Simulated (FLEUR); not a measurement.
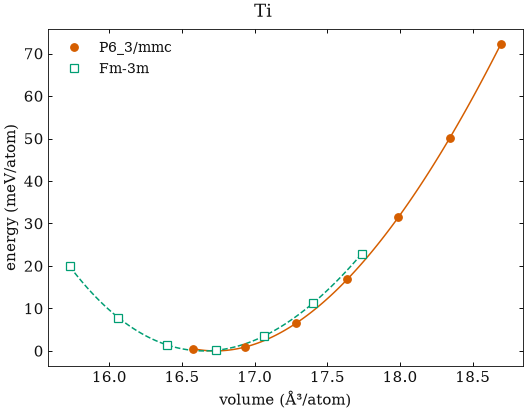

Plotted: energy against volume, with one curve for each structure, for Ti. Each energy curve has its own zero, so the curves don't rank the structures.

How it was computed, with FLEUR MaX-R8.1 (later development tree): all-electron LAPW DFT, no spin polarisation; energies at scaled volumes of the given cell, shape and fractions fixed, counted from the fit's minimum, third-order Birch-Murnaghan fit. Level: PBEsol.

- occupations: Fermi–Dirac
- smearing width: 0.05 eV
- potentials: all electron

Settings that differ: P6_3/mmc: k mesh 10×10×6; Fm-3m: k mesh 11×11×11.

Tabulate the plotted points.

P6_3/mmc:
```tsv
volume (Å³/atom)	energy (meV/atom)
16.58	0.50
16.93	0.89
17.28	6.48
17.64	16.82
17.99	31.48
18.34	50.09
18.69	72.26
```

Fm-3m:
```tsv
volume (Å³/atom)	energy (meV/atom)
15.73	19.91
16.06	7.85
16.40	1.42
16.73	0.14
17.07	3.53
17.40	11.20
17.73	22.80
```

Limits of the calculation: shape and atomic fractions are frozen while scaling, which makes layered, chain and framework solids too stiff.
